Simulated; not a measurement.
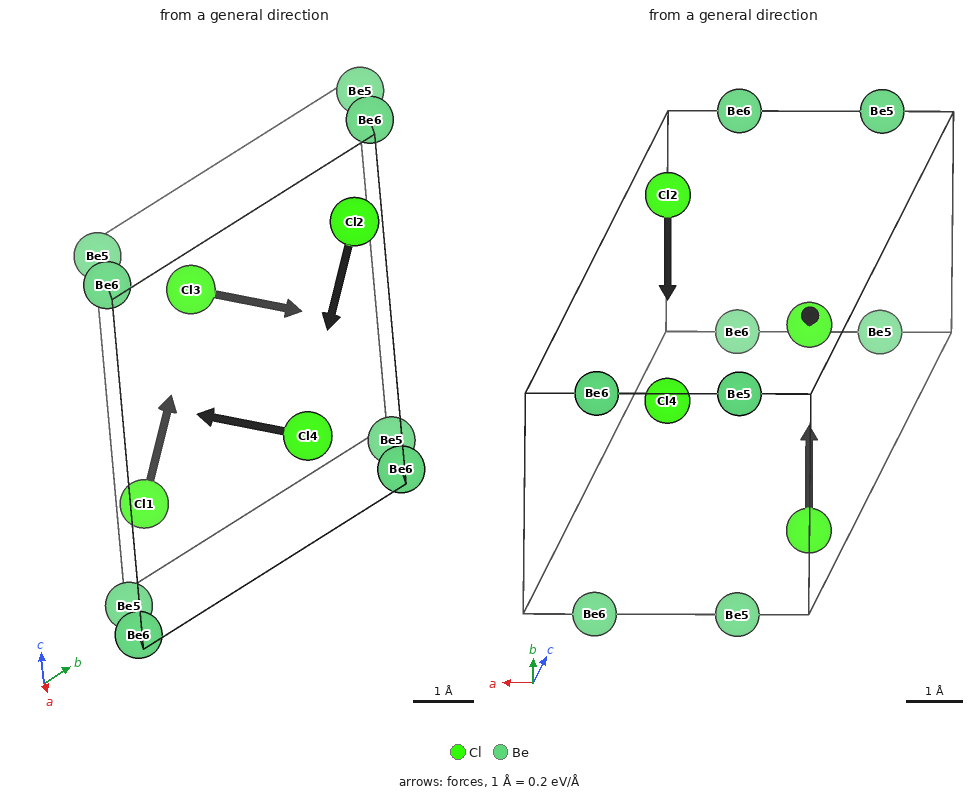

The figure gives a spheres-only picture of the atoms, viewed from two general directions. Atoms at the boundary of the simulation cell (the box) are drawn once for each face, edge or corner they touch. The arrows are the computed forces on the atoms.

System: BeCl₂. Run with DFT, PAW plane waves, PBE and these settings: plane waves up to 420 eV, a 6×6×6 mesh of k-points, Fermi-Dirac smearing of 0.029 eV, no spin polarisation.

> Are the atoms in equilibrium?

No. The atoms still feel forces of up to about 0.31 eV/Å, far above a usual threshold of 0.01 to 0.03 eV/Å.

> Name the atom under the greatest force.

All Cl atoms, about 0.31 eV/Å.

The model is a structure as deposited in the Crystallography Open Database, scaled to 97.5 % of the listed volume; its atoms and cell weren't optimised. It went into a calculation with the program.

Run time: the run behind this (6 atoms in its input) took 41 s of wall time on one thread (processor not recorded). The program was a development build.
